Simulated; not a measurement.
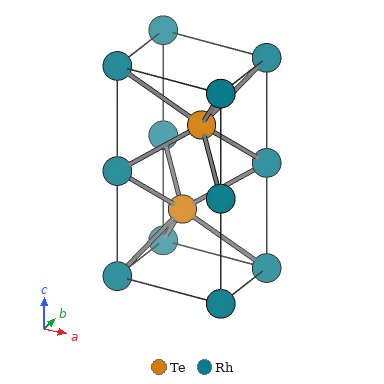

System: TeRh, space group P6_3/mmc (No. 194). The picture shows the conventional cell.

The given structure:
```cif
data_structure
_symmetry_space_group_name_H-M 'P 1'
_symmetry_Int_Tables_number 1
_cell_length_a 3.9900
_cell_length_b 3.9900
_cell_length_c 5.6600
_cell_angle_alpha 90.000
_cell_angle_beta 90.000
_cell_angle_gamma 120.000
_cell_volume 78.04
loop_
_atom_site_label
_atom_site_type_symbol
_atom_site_fract_x
_atom_site_fract_y
_atom_site_fract_z
_atom_site_occupancy
Te1 Te 0.66667 0.33333 0.75000 1
Te2 Te 0.33333 0.66667 0.25000 1
Rh1 Rh 0.00000 0.00000 0.50000 1
Rh2 Rh 0.00000 0.00000 0.00000 1
```

Calculation: all-electron LAPW DFT, no spin polarisation; energies at scaled volumes of the given cell, shape and fractions fixed, counted from the fit's minimum, third-order Birch-Murnaghan fit. Level: PBEsol.

```csv
setting,value
k mesh,8×8×5
occupations,Fermi–Dirac
smearing width,0.05 eV
potentials,"all electron LAPW, scalar relativistic"
program settings,basis error eV/atom 0.001
```

Predict the energy and pressure against volume. The volume takes the values 18.34, 18.73, 19.12, 19.51, 19.90, 20.29, 20.68 Å³/atom.

A third-order Birch–Murnaghan fit gives V0 = 19.48 Å³/atom, B0 = 144 GPa and B′ = 5.1. The energy is 34.08 meV/atom at volume 18.34 Å³/atom and 29.20 meV/atom at 20.68 Å³/atom; the lowest computed point is at volume 19.51 Å³/atom (0.02 meV/atom), in a single well. The pressure falls from 10.15 GPa at volume 18.34 Å³/atom to −7.36 GPa at 20.68 Å³/atom, and changes sign near 19.48 Å³/atom.

```csv
volume (Å³/atom),energy (meV/atom),pressure (GPa)
18.34,34.08,10.15
18.73,14.18,6.27
19.12,3.17,2.85
19.51,0.02,-0.19
19.90,3.82,-2.87
20.29,13.78,-5.25
20.68,29.20,-7.36
```

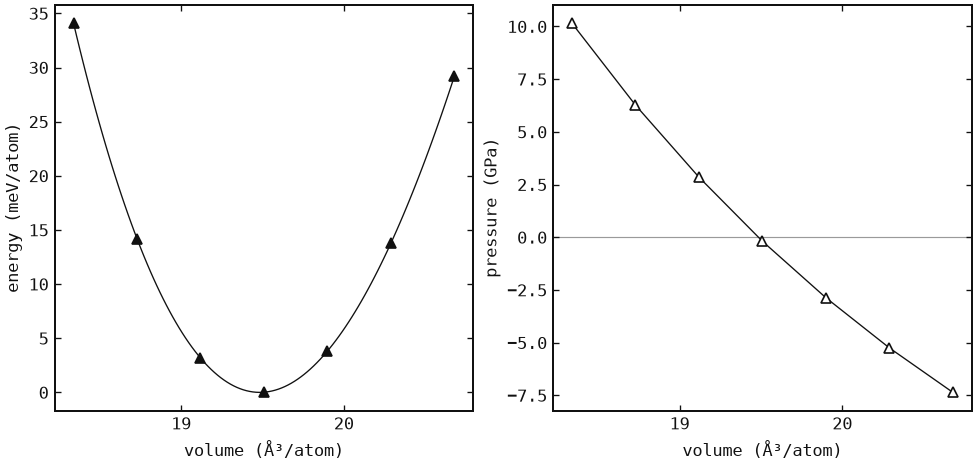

Note: shape and atomic fractions are frozen while scaling, which makes layered, chain and framework solids too stiff.

Timing: the PBEsol equation of state behind this (4 atoms in its input) took 2.2 min of wall time on 2 threads of Arm Neoverse V2. The host was shared, and the program was a development build.
